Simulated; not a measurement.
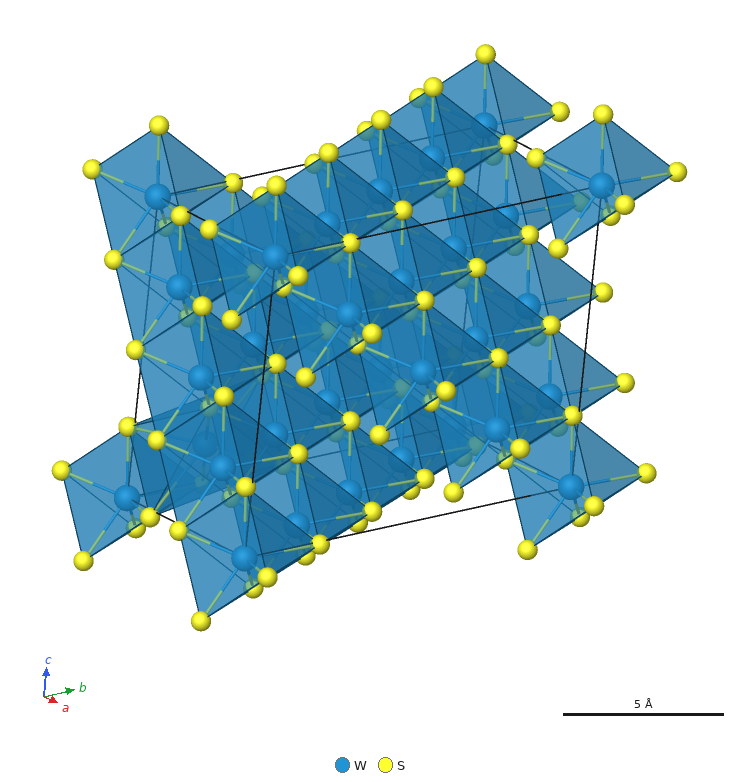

Fig. 1: The structure as given in the input (polyhedral view of the cell of the calculation, seen slightly off an axis; polyhedra are completed across the faces of the cell). An atom can appear more than once, as a periodic image.

**Geometry relaxation, with input and output: W$_{17}$S$_{32}$ (part 1 of 5)**

W$_{17}$S$_{32}$ (defect cell, 49 atoms in the cell), computed with DFT PBE, scalar-relativistic, plane waves, PAW, no spin polarisation.

The structure derives from a Materials Project entry. It belongs to a series of runs on one base structure; here: W interstitial, charge +0, atoms relaxed at the host's cell.

The program's output
```
Engine: dft, x86_64-unknown-linux-gnu
Pseudopotentials: kind: paw
Pseudopotential: W, paw, valence charge 14, recommended cutoff 420 eV (normal), W.paw
Pseudopotential: S, paw, valence charge 6, recommended cutoff 420 eV (normal), S.paw
Functional definition: PBE
  parameter kappa = 0.804
  parameter beta = 0.06672455060314922
  exchange = pbe_x(kappa = kappa, mu = beta*pi^2/3)
  correlation = pbe_c(beta = beta)
Crystal: 49 atoms, lattice volume = 1052.441 Å³
Basis set: ecut = 420 eV, 20557 PW (Γ), exchange–correlation on 144×144×144 points (8 copies of the dense FFT grid, shifted against one another)
Bands: 264, of which v1, the nominal top of the filled ones, is band 215 counted from 1 (214 counted from 0)
Symmetry: 2 space group operations
Space group: Cm (ITA 8), of the structure as read, at distance tolerance 1.0e-4 Å
k-points: 3 of 8 (time reversal used)
Non-local potential: W, projectors of the file, l = 0: 3, l = 1: 2, l = 2: 2, l = 3: 1
Non-local potential: S, projectors of the file, l = 0: 2, l = 1: 2, l = 2: 2
PAW form: soft (Blöchl's): semilocal exchange-correlation on the pseudo side does not see the compensation charge
PAW one-centre angular grid: W, 590 points (default); XC on 64 Gauss nodes
PAW one-centre angular grid: S, 110 points (default); XC on 64 Gauss nodes
Initial density: superposition of atomic densities (neutral atoms: chi_scale 0, normalization atom), corrected by the library's trained network
Initial wavefunctions: pseudopotential atomic-orbital guess
Functional: x = pbe(κ = 0.804, μ = 0.2195149727645171), c = pbe(β = 0.06672455060314922)
SCF iter   1: F=—  HF=-205440.750135 eV  |F-HF|=—  |Δ(HF+E_count)|=         —  Δρ=1.68e-2  dr2=1.03e1  ethr=1.77e-3  ⟨swp⟩=7.0  Hψ=3159  notcnv=0  defer=74
preconditioner: auto → Resta (q_TF=auto, 2.350 Å⁻¹)  ε∞=6.9  [insulator: Δε(μ)=0.577 eV  Ē_g=8.078 eV  σ=0.010 eV  W_gap=1.00  n_scr=232 (ndim 8)  ℏωp=19.6 eV  f_vac=0.170  D(μ)=0.00/eV (n_scr^D=0)  ε∞_Penn≈6.9]
SCF iter   2: F=—  HF=-205441.842482 eV  |F-HF|=—  |Δ(HF+E_count)|=    1.09e0  Δρ=3.15e-2  dr2=4.57e1  ethr=1.77e-3  ⟨swp⟩=3.0  Hψ=1420  notcnv=0  defer=111  recentre
SCF iter   3: F=—  HF=-205440.102769 eV  |F-HF|=—  |Δ(HF+E_count)|=    1.74e0  Δρ=9.96e-3  dr2=3.62e0  ethr=1.77e-3  ⟨swp⟩=2.0  Hψ=1371  notcnv=0  defer=107
SCF iter   4: F=—  HF=-205439.953803 eV  |F-HF|=—  |Δ(HF+E_count)|=   1.49e-1  Δρ=9.07e-3  dr2=1.90e0  ethr=8.42e-4  ⟨swp⟩=2.0  Hψ=924  notcnv=0  defer=117
SCF iter   5: F=—  HF=-205439.973085 eV  |F-HF|=—  |Δ(HF+E_count)|=   1.93e-2  Δρ=6.81e-3  dr2=5.99e-1  ethr=4.42e-4  ⟨swp⟩=2.0  Hψ=696  notcnv=0  defer=121
SCF iter   6: F=—  HF=-205439.978592 eV  |F-HF|=—  |Δ(HF+E_count)|=   5.51e-3  Δρ=7.00e-3  dr2=9.06e-1  ethr=1.39e-4  ⟨swp⟩=2.0  Hψ=686  notcnv=0  defer=124
SCF iter   7: F=—  HF=-205439.952013 eV  |F-HF|=—  |Δ(HF+E_count)|=   2.66e-2  Δρ=5.86e-3  dr2=7.03e-1  ethr=1.39e-4  ⟨swp⟩=1.3  Hψ=829  notcnv=0  defer=124
SCF iter   8: F=—  HF=-205439.926587 eV  |F-HF|=—  |Δ(HF+E_count)|=   2.54e-2  Δρ=3.78e-3  dr2=3.23e-1  ethr=1.39e-4  ⟨swp⟩=1.7  Hψ=764  notcnv=0  defer=124
SCF iter   9: F=—  HF=-205439.914692 eV  |F-HF|=—  |Δ(HF+E_count)|=   1.19e-2  Δρ=7.97e-4  dr2=2.63e-2  ethr=7.51e-5  ⟨swp⟩=2.0  Hψ=686  notcnv=0  defer=124
SCF iter  10: F=—  HF=-205439.913912 eV  |F-HF|=—  |Δ(HF+E_count)|=   7.81e-4  Δρ=5.07e-4  dr2=8.66e-3  ethr=6.11e-6  ⟨swp⟩=2.0  Hψ=693  notcnv=0  defer=124
SCF iter  11: F=—  HF=-205439.918082 eV  |F-HF|=—  |Δ(HF+E_count)|=   4.17e-3  Δρ=1.46e-4  dr2=3.35e-4  ethr=2.01e-6  ⟨swp⟩=1.3  Hψ=793  notcnv=0  defer=124
SCF iter  12: F=—  HF=-205439.918063 eV  |F-HF|=—  |Δ(HF+E_count)|=   1.95e-5  Δρ=8.56e-5  dr2=1.94e-4  ethr=7.80e-8  ⟨swp⟩=2.0  Hψ=992  notcnv=0  defer=124
SCF iter  13: F=—  HF=-205439.918071 eV  |F-HF|=—  |Δ(HF+E_count)|=   7.90e-6  Δρ=8.22e-5  dr2=1.81e-4  ethr=4.50e-8  ⟨swp⟩=2.0  Hψ=750  notcnv=0  defer=124
SCF iter  14: F=—  HF=-205439.918071 eV  |F-HF|=—  |Δ(HF+E_count)|=   2.34e-7  Δρ=4.09e-5  dr2=4.57e-5  ethr=4.21e-8  ⟨swp⟩=2.0  Hψ=677  notcnv=0  defer=124
SCF iter  15: F=-205439.918069 eV  HF=-205439.918070 eV  |F-HF|=1.68e-6  |Δ(HF+E_count)|=   3.50e-7  Δρ=1.10e-5  dr2=2.49e-6  ethr=3.63e-9  ⟨swp⟩=19.0  Hψ=7560  notcnv=0
SCF 1 converged in 15 iterations: F = -205439.918069 eV  dr2 = 2.49e-6
  greatest PAW one-centre occupation: 1.000 electrons in one spin orbital (limit 2), on the W atom at site 8 (counted from 0), in its partial waves of l = 0
relax step   1: F+E_penalty+E_count = -205439.91806854 eV  Δ(F+E_penalty+E_count) = +0.000e0 eV  max|allowed force component| = 1.277e0 eV/Å  Δτ_max = 0.0000 Å  (15 SCF iters, dr2 threshold 1.56e-5 eV, accepted)
Initial density: handed on by an earlier stage of this run
Initial wavefunctions: those handed on with the density
iter 1 solved again at ethr=1.77e-4 eV; its pass at ethr=3.10e-3 eV (dr2=7.61e-1 eV) is discarded
SCF iter   1: F=—  HF=-205440.798084 eV  |F-HF|=—  |Δ(HF+E_count)|=         —  Δρ=9.79e-3  dr2=7.76e-1  ethr=1.77e-4  ⟨swp⟩=2.0  Hψ=3078  notcnv=0  defer=117
preconditioner: auto → Resta (q_TF=auto, 2.350 Å⁻¹)  ε∞=6.9  [insulator: Δε(μ)=0.222 eV  Ē_g=8.098 eV  σ=0.010 eV  W_gap=1.00  n_scr=232 (ndim 8)  ℏωp=19.6 eV  f_vac=0.167  D(μ)=0.00/eV (n_scr^D=0)  ε∞_Penn≈6.9]
SCF iter   2: F=—  HF=-205440.751767 eV  |F-HF|=—  |Δ(HF+E_count)|=   4.63e-2  Δρ=6.24e-3  dr2=7.22e-1  ethr=1.77e-4  ⟨swp⟩=3.0  Hψ=1145  notcnv=0  defer=117
SCF iter   3: F=—  HF=-205440.827764 eV  |F-HF|=—  |Δ(HF+E_count)|=   7.60e-2  Δρ=6.86e-3  dr2=1.68e0  ethr=1.68e-4  ⟨swp⟩=3.0  Hψ=1398  notcnv=0  defer=124  recentre
SCF iter   4: F=—  HF=-205440.718479 eV  |F-HF|=—  |Δ(HF+E_count)|=   1.09e-1  Δρ=2.81e-3  dr2=6.22e-2  ethr=1.68e-4  ⟨swp⟩=3.0  Hψ=804  notcnv=0  defer=124
SCF iter   5: F=—  HF=-205440.720435 eV  |F-HF|=—  |Δ(HF+E_count)|=   1.96e-3  Δρ=7.04e-4  dr2=1.71e-2  ethr=1.45e-5  ⟨swp⟩=3.0  Hψ=1543  notcnv=0  defer=124
SCF iter   6: F=—  HF=-205440.720346 eV  |F-HF|=—  |Δ(HF+E_count)|=   8.81e-5  Δρ=2.98e-4  dr2=2.35e-3  ethr=3.97e-6  ⟨swp⟩=2.0  Hψ=692  notcnv=0  defer=124
SCF iter   7: F=—  HF=-205440.720383 eV  |F-HF|=—  |Δ(HF+E_count)|=   3.67e-5  Δρ=1.34e-4  dr2=4.88e-4  ethr=5.47e-7  ⟨swp⟩=2.0  Hψ=929  notcnv=0  defer=124
SCF iter   8: F=—  HF=-205440.720448 eV  |F-HF|=—  |Δ(HF+E_count)|=   6.48e-5  Δρ=7.23e-5  dr2=2.24e-4  ethr=1.13e-7  ⟨swp⟩=2.3  Hψ=1014  notcnv=0  defer=124
SCF iter   9: F=-205440.720407 eV  HF=-205440.720472 eV  |F-HF|=6.59e-5  |Δ(HF+E_count)|=   2.45e-5  Δρ=4.69e-5  dr2=9.21e-5  ethr=2.33e-8  ⟨swp⟩=18.0  Hψ=7925  notcnv=0
SCF 2 converged in 9 iterations: F = -205440.720407 eV  dr2 = 9.21e-5
[... from here on the iterations of each SCF are left out, up to the last one ...]
relax step   2: F+E_penalty+E_count = -205440.72040660 eV  Δ(F+E_penalty+E_count) = -8.023e-1 eV  max|allowed force component| = 6.228e-1 eV/Å  Δτ_max = 0.1971 Å  (9 SCF iters, dr2 threshold 1.00e-4 eV, accepted)
preconditioner: auto → Resta (q_TF=auto, 2.350 Å⁻¹)  ε∞=6.9  [insulator: Δε(μ)=0.118 eV  Ē_g=8.112 eV  σ=0.010 eV  W_gap=1.00  n_scr=232 (ndim 8)  ℏωp=19.6 eV  f_vac=0.169  D(μ)=0.00/eV (n_scr^D=0)  ε∞_Penn≈6.9]
SCF 3 converged in 9 iterations: F = -205440.950591 eV  dr2 = 4.27e-6
  Residual-converged pass: ⟨swp⟩=1.0  Hψ=804  notcnv=0  max |occ|·‖R‖ = 7.0e-9 eV (tolerance 1.0e-8 eV)  dr2=4.27e-6  dr2_onsite=5.10e-8  max |Δocc| = 1.0e-29
relax step   3: F+E_penalty+E_count = -205440.95059123 eV  Δ(F+E_penalty+E_count) = -2.302e-1 eV  max|allowed force component| = 4.407e-1 eV/Å  Δτ_max = 0.0712 Å  (9 SCF iters, dr2 threshold 2.42e-5 eV, accepted)
preconditioner: auto → Resta (q_TF=auto, 2.350 Å⁻¹)  ε∞=6.8  [insulator: Δε(μ)=0.088 eV  Ē_g=8.124 eV  σ=0.010 eV  W_gap=1.00  n_scr=232 (ndim 8)  ℏωp=19.6 eV  f_vac=0.170  D(μ)=0.00/eV (n_scr^D=0)  ε∞_Penn≈6.8]
SCF 4 converged in 9 iterations: F = -205441.112855 eV  dr2 = 1.40e-5
relax step   4: F+E_penalty+E_count = -205441.11285544 eV  Δ(F+E_penalty+E_count) = -1.623e-1 eV  max|allowed force component| = 6.705e-1 eV/Å  Δτ_max = 0.1459 Å  (9 SCF iters, dr2 threshold 4.62e-5 eV, accepted)
preconditioner: auto → Resta (q_TF=auto, 2.350 Å⁻¹)  ε∞=6.8  [insulator: Δε(μ)=0.176 eV  Ē_g=8.147 eV  σ=0.010 eV  W_gap=1.00  n_scr=232 (ndim 8)  ℏωp=19.6 eV  f_vac=0.171  D(μ)=0.00/eV (n_scr^D=0)  ε∞_Penn≈6.8]
SCF 5 converged in 8 iterations: F = -205441.345486 eV  dr2 = 6.95e-5
relax step   5: F+E_penalty+E_count = -205441.34548570 eV  Δ(F+E_penalty+E_count) = -2.326e-1 eV  max|allowed force component| = 3.387e-1 eV/Å  Δτ_max = 0.1962 Å  (8 SCF iters, dr2 threshold 1.00e-4 eV, accepted)
preconditioner: auto → Resta (q_TF=auto, 2.350 Å⁻¹)  ε∞=6.8  [insulator: Δε(μ)=0.412 eV  Ē_g=8.152 eV  σ=0.010 eV  W_gap=1.00  n_scr=232 (ndim 8)  ℏωp=19.6 eV  f_vac=0.171  D(μ)=0.00/eV (n_scr^D=0)  ε∞_Penn≈6.8]
SCF 6 converged in 9 iterations: F = -205441.336498 eV  dr2 = 2.14e-6
relax step   6: F+E_penalty+E_count = -205441.33649814 eV  Δ(F+E_penalty+E_count) = +8.988e-3 eV  max|allowed force component| = 1.081e0 eV/Å  Δτ_max = 0.1793 Å  (9 SCF iters, dr2 threshold 2.93e-5 eV, rejected (line search))
preconditioner: auto → Resta (q_TF=auto, 2.350 Å⁻¹)  ε∞=6.8  [insulator: Δε(μ)=0.260 eV  Ē_g=8.133 eV  σ=0.010 eV  W_gap=1.00  n_scr=232 (ndim 8)  ℏωp=19.6 eV  f_vac=0.170  D(μ)=0.00/eV (n_scr^D=0)  ε∞_Penn≈6.8]
SCF 7 converged in 12 iterations: F = -205441.482515 eV  dr2 = 9.20e-8
relax step   7: F+E_penalty+E_count = -205441.48251482 eV  Δ(F+E_penalty+E_count) = -1.370e-1 eV  max|allowed force component| = 3.570e-1 eV/Å  Δτ_max = 0.0897 Å  (12 SCF iters, accepted)
preconditioner: auto → Resta (q_TF=auto, 2.350 Å⁻¹)  ε∞=6.8  [insulator: Δε(μ)=0.292 eV  Ē_g=8.134 eV  σ=0.010 eV  W_gap=1.00  n_scr=232 (ndim 8)  ℏωp=19.6 eV  f_vac=0.170  D(μ)=0.00/eV (n_scr^D=0)  ε∞_Penn≈6.8]
SCF 8 converged in 6 iterations: F = -205441.505555 eV  dr2 = 2.97e-5
relax step   8: F+E_penalty+E_count = -205441.50555461 eV  Δ(F+E_penalty+E_count) = -2.304e-2 eV  max|allowed force component| = 8.694e-2 eV/Å  Δτ_max = 0.0387 Å  (6 SCF iters, dr2 threshold 3.25e-5 eV, accepted)
preconditioner: auto → Resta (q_TF=auto, 2.350 Å⁻¹)  ε∞=6.8  [insulator: Δε(μ)=0.306 eV  Ē_g=8.131 eV  σ=0.010 eV  W_gap=1.00  n_scr=232 (ndim 8)  ℏωp=19.6 eV  f_vac=0.170  D(μ)=0.00/eV (n_scr^D=0)  ε∞_Penn≈6.8]
SCF 9 converged in 10 iterations: F = -205441.508773 eV  dr2 = 1.55e-8
relax step   9: F+E_penalty+E_count = -205441.50877296 eV  Δ(F+E_penalty+E_count) = -3.218e-3 eV  max|allowed force component| = 6.825e-2 eV/Å  Δτ_max = 0.0191 Å  (10 SCF iters, accepted)
preconditioner: auto → Resta (q_TF=auto, 2.350 Å⁻¹)  ε∞=6.8  [insulator: Δε(μ)=0.316 eV  Ē_g=8.130 eV  σ=0.010 eV  W_gap=1.00  n_scr=232 (ndim 8)  ℏωp=19.6 eV  f_vac=0.170  D(μ)=0.00/eV (n_scr^D=0)  ε∞_Penn≈6.8]
SCF 10 converged in 7 iterations: F = -205441.509076 eV  dr2 = 9.96e-8
relax step  10: F+E_penalty+E_count = -205441.50907637 eV  Δ(F+E_penalty+E_count) = -3.034e-4 eV  max|allowed force component| = 3.611e-2 eV/Å  Δτ_max = 0.0076 Å  (7 SCF iters, accepted)
SCF iter   1: F=—  HF=-205441.507779 eV  |F-HF|=—  |Δ(HF+E_count)|=         —  Δρ=1.17e-4  dr2=1.38e-4  ethr=1.67e-7  ⟨swp⟩=3.0  Hψ=1602  notcnv=0  defer=107
preconditioner: auto → Resta (q_TF=auto, 2.350 Å⁻¹)  ε∞=6.8  [insulator: Δε(μ)=0.312 eV  Ē_g=8.130 eV  σ=0.010 eV  W_gap=1.00  n_scr=232 (ndim 8)  ℏωp=19.6 eV  f_vac=0.170  D(μ)=0.00/eV (n_scr^D=0)  ε∞_Penn≈6.8]
SCF iter   2: F=—  HF=-205441.507757 eV  |F-HF|=—  |Δ(HF+E_count)|=   2.15e-5  Δρ=6.69e-5  dr2=6.71e-5  ethr=3.20e-8  ⟨swp⟩=2.0  Hψ=1166  notcnv=0  defer=109
SCF iter   3: F=—  HF=-205441.509160 eV  |F-HF|=—  |Δ(HF+E_count)|=   1.40e-3  Δρ=4.89e-5  dr2=4.90e-5  ethr=1.56e-8  ⟨swp⟩=2.0  Hψ=1116  notcnv=0  defer=109
SCF iter   4: F=—  HF=-205441.509157 eV  |F-HF|=—  |Δ(HF+E_count)|=   3.51e-6  Δρ=1.23e-5  dr2=2.63e-6  ethr=1.14e-8  ⟨swp⟩=2.0  Hψ=938  notcnv=0  defer=109
SCF iter   5: F=—  HF=-205441.509156 eV  |F-HF|=—  |Δ(HF+E_count)|=   1.30e-7  Δρ=4.63e-6  dr2=2.60e-7  ethr=6.12e-10  ⟨swp⟩=2.0  Hψ=1113  notcnv=0  defer=109
SCF iter   6: F=—  HF=-205441.509157 eV  |F-HF|=—  |Δ(HF+E_count)|=   2.71e-8  Δρ=2.04e-6  dr2=1.07e-7  ethr=2.33e-11  ⟨swp⟩=14.3  Hψ=6091  notcnv=0
SCF iter   7: F=-205441.509157 eV  HF=-205441.509157 eV  |F-HF|=3.11e-9  |Δ(HF+E_count)|=   1.43e-9  Δρ=8.15e-7  dr2=1.12e-8  ethr=2.33e-11  ⟨swp⟩=9.0  Hψ=4945  notcnv=0
SCF 11 converged in 7 iterations: F = -205441.509157 eV  dr2 = 1.12e-8
relax step  11: F+E_penalty+E_count = -205441.50915652 eV  Δ(F+E_penalty+E_count) = -8.016e-5 eV  max|allowed force component| = 6.633e-3 eV/Å  Δτ_max = 0.0031 Å  (7 SCF iters, accepted)
```

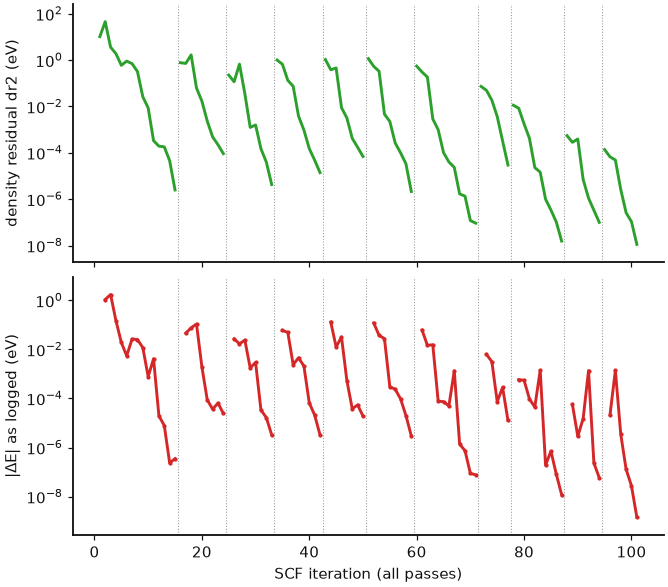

Fig. 2: Convergence of the self-consistent field: density residual dr2 and size of the energy change against the SCF iteration. The dotted lines part the SCF passes of the relaxation: geometry steps, rejected trials and re-solves on a re-selected basis. The 11 passes take 6 to 15 iterations each, 101 in all.

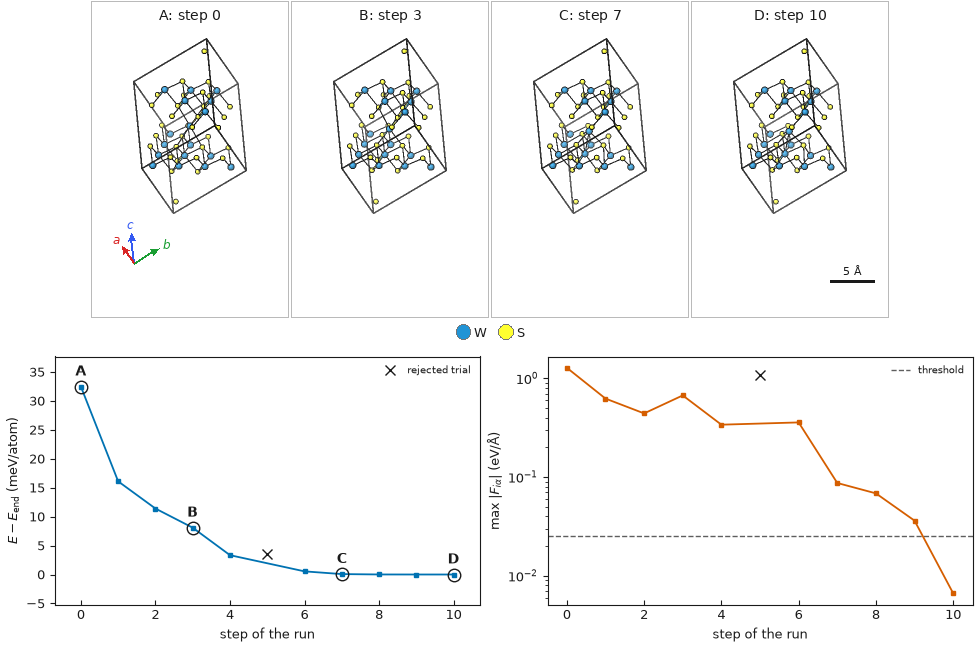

Fig. 3: Frames of the relaxation (ball-and-stick view of the cell of the calculation (origin shifted), seen at an oblique angle) above the curves, on which the letters mark them (the first geometry is step 0 here and step 1 in the log).

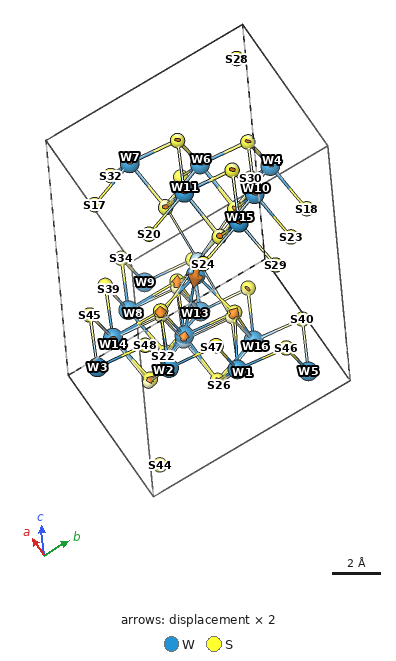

Fig. 4: Start (faint) and end (solid) with the displacements as orange arrows, magnified 2 times (ball-and-stick view of the cell of the calculation (origin shifted), seen at an oblique angle). The atom that moves furthest is W49 (0.65 Å). Largest moves by element: W 0.65 Å, S 0.28 Å. The cell doesn't change. Distances before and after: W12–W49 3.753 → 2.875 Å, S42–W49 2.873 → 2.311 Å, S38–W49 2.817 → 2.311 Å, S19–W49 2.813 → 3.253 Å. Among the angles that change: S42–W49–S43 67.4° → 92.9°, S38–W49–S42 68.1° → 92.9°, W12–S38–W49 91.2° → 73.0°. Over 10 geometry steps the energy falls by 32.5 meV per atom. The largest force component goes from 1.3 to 0.0066 eV/Å. The line search rejected the trial step at point 5 (counted from 0) and went back. (Atoms are counted from 1 in the order of the input.)

```
SCF converged after 7 iterations
Free energy (F): -205441.509157 eV
Harris-Foulkes:  -205441.509157 eV  (|F-HF|=3.11e-9)
Internal energy: -205441.509157 eV  (E = F + TS)
E sigma→0 (E₀):  -205441.509157 eV
Fermi energy:    9.493780 eV
--- Per-component energies (eV) ---
  E_band       = -4368.439671
  E_kinetic    = 11090.650410
  E_local      = -43581.750958  (includes V_loc(G=0)·N_el)
  E_nonlocal   = 920.170545
  E_hartree    = 18176.763512
  E_xc         = -7649.436735
  E_vxc        = -6863.315908  (∫ρ·V_xc dr)
  E_paw        = -164773.132030  (= ΣΔE_a)
  E_vpaw       = -2287.716300  (= ΣTr[D̂ρ^β])
  E_aug_tail   = -0.000990  (compensation charges beyond the density's cutoff)
  E_ewald      = -19624.772911
  E_smearing   = -0.000000  (= −TS)
  E_closure    = -0.000000  (closes the sum)
  Σ components = -205441.509157   (vs F -205441.509157, Δ=0.00e0)
```
